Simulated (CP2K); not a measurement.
**A series of single points on Ta**

System: Ta (Fm-3m, 1 atom in the cell).
Method: Kohn-Sham DFT of a periodic cell, r2SCAN, GTH-SCAN with UZH-TZVP basis, no spin polarisation (CP2K 2026.2).

The 6 runs differ only in the geometry, by an even scaling of the cell at fixed fractional positions. The structure derives from an entry of the Crystallography Open Database.

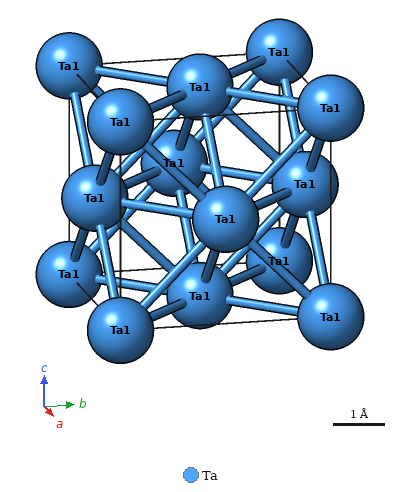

Figure 1. The structure of run 4 (ball-and-stick view of the cell 4 times as large as that of the calculation, set on its symmetry axes, seen slightly off an axis; atoms are numbered from 1 in the order of the input). An atom can appear more than once, as a periodic image.

### Input of run 4
```
&GLOBAL
  PROJECT ta_eos
  RUN_TYPE ENERGY_FORCE
  PRINT_LEVEL LOW
&END GLOBAL
&FORCE_EVAL
  METHOD QS
  STRESS_TENSOR ANALYTICAL
  &DFT
    BASIS_SET_FILE_NAME BASIS_MOLOPT_UZH
    POTENTIAL_FILE_NAME POTENTIAL_UZH
    WFN_RESTART_FILE_NAME previous-RESTART.kp
    &MGRID
      CUTOFF 675
      REL_CUTOFF 60
      NGRIDS 5
    &END MGRID
    &QS
      METHOD GPW
      EPS_DEFAULT 1.0E-10
    &END QS
    &KPOINTS
      SCHEME MONKHORST-PACK 11 11 11
      GAMMA_CENTERED T
      SYMMETRY T
      SYMMETRY_BACKEND SPGLIB
    &END KPOINTS
    &SCF
      SCF_GUESS RESTART
      EPS_SCF 1.0E-6
      MAX_SCF 100
      ADDED_MOS 11
      CHOLESKY OFF
      EPS_EIGVAL 1.0E-7
      &DIAGONALIZATION ON
        ALGORITHM STANDARD
      &END DIAGONALIZATION
      &MIXING ON
        METHOD BROYDEN_MIXING
        ALPHA 0.4
        BETA 1.5
        NBUFFER 8
      &END MIXING
      &SMEAR ON
        METHOD FERMI_DIRAC
        ELECTRONIC_TEMPERATURE 1160.45
      &END SMEAR
    &END SCF
    &XC
      &XC_FUNCTIONAL
        &MGGA_X_R2SCAN
        &END MGGA_X_R2SCAN
        &MGGA_C_R2SCAN
        &END MGGA_C_R2SCAN
      &END XC_FUNCTIONAL
    &END XC
    &PRINT
      &KPOINTS ON
      &END KPOINTS
      &MULLIKEN ON
      &END MULLIKEN
      &MO ON
        ENERGIES T
        OCCUPATION_NUMBERS T
        &EACH
          QS_SCF 0
        &END EACH
        ADD_LAST NUMERIC
      &END MO
    &END PRINT
  &END DFT
  &SUBSYS
    &CELL
      A 3.0037527198 0.0000000000 0.0000000000
      B 1.5018763599 2.6013261620 0.0000000000
      C 1.5018763599 0.8671087207 2.4525538257
      PERIODIC XYZ
    &END CELL
    &COORD
      SCALED
      Ta  0.0000000000 0.0000000000 0.0000000000
    &END COORD
    &KIND Ta
      BASIS_SET TZVP-MOLOPT-SCAN-GTH-q13
      POTENTIAL GTH-SCAN-q13
    &END KIND
    &PRINT
      &ATOMIC_COORDINATES ON
      &END ATOMIC_COORDINATES
      &CELL ON
      &END CELL
    &END PRINT
  &END SUBSYS
  &PRINT
    &FORCES ON
    &END FORCES
    &STRESS_TENSOR ON
    &END STRESS_TENSOR
  &END PRINT
&END FORCE_EVAL
```

Command:
```bash
OMP_NUM_THREADS=1 cp2k.psmp -i ta_eos.inp -o ta_eos.out
```

Lattice vectors (Å) and fractional positions of run 4:
```
   3.003753    0.000000    0.000000
   1.501876    2.601326    0.000000
   1.501876    0.867109    2.452554
Ta  0.000000  0.000000  0.000000
```

Run 3 differs from it as follows:
```diff
-      A 3.0037527198 0.0000000000 0.0000000000
-      B 1.5018763599 2.6013261620 0.0000000000
-      C 1.5018763599 0.8671087207 2.4525538257
+      A 2.9639632305 0.0000000000 0.0000000000
+      B 1.4819816153 2.5668674535 0.0000000000
+      C 1.4819816153 0.8556224845 2.4200658437
```

### Results, with one run withheld

```csv
run,volume per atom (Å³),"free energy per atom, from the lowest run given (meV)",pressure (GPa)
1,17.661,11.77,7.01
2,18.036,0.00,2.53
3,18.412,?,?
4,19.164,23.31,−8.65
5,19.539,47.30,−11.75
6,19.915,78.21,−14.57
```

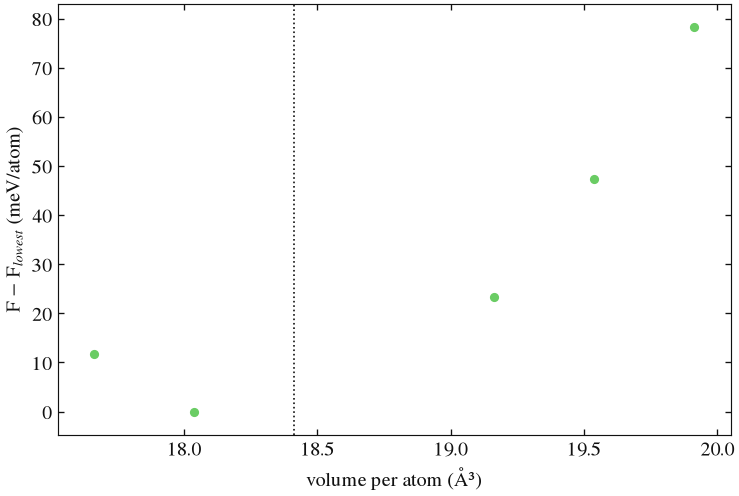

Figure 2. Free energy per atom of the runs given; the dotted line marks run 3.

What should run 3 give?

A cubic polynomial in V^(−2/3) (the Birch–Murnaghan form), fitted to the 5 runs given, misses them by at most 0.02 meV per atom. With x = V^(−2/3) − 0.14129 Å⁻², it reads F = 8.1858 − 7111.5 x + 1.2405e+06 x² + 1.2189e+06 x³ (meV per atom). At run 3 it gives −1.32 meV per atom, and the run itself gives −1.09. The slope of the fit gives a pressure −dF/dV of −1.51 GPa there, and the run prints −1.54 GPa. The fit has its minimum at 18.273 Å³ per atom, where V d²F/dV² gives 203 GPa: the bulk modulus at this level, since symmetry fixes the shape and the positions.

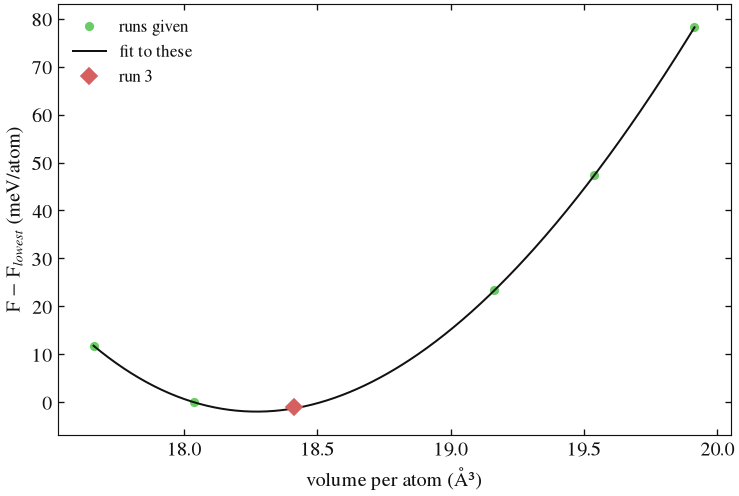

Figure 3. The fit and the withheld run.

### Some lines of the output (run 3)
```
[...]
 CELL| Volume [angstrom^3]:                                            18.412105
 CELL_REF| Volume [angstrom^3]:                                        18.412105
                        Smear method:                                FERMI_DIRAC
  Step     Update method      Time    Convergence         Total energy    Change
  Fermi energy:                                                 0.47066983250856
  Total energy:                                               -58.01391637685806
  Total energy (extrapolated to T->0):                        -58.01317989712728
 MO| E(Fermi):            0.470670 a.u.         12.807577 eV
```

Notes: Spin–orbit coupling is left out, which matters for Ta.

Timing: 6 timed runs behind this (r2SCAN single point) took 2.6 to 3.1 min of wall time each (median 2.9 min), on one thread of Arm Neoverse V1. The hosts were shared with other jobs.
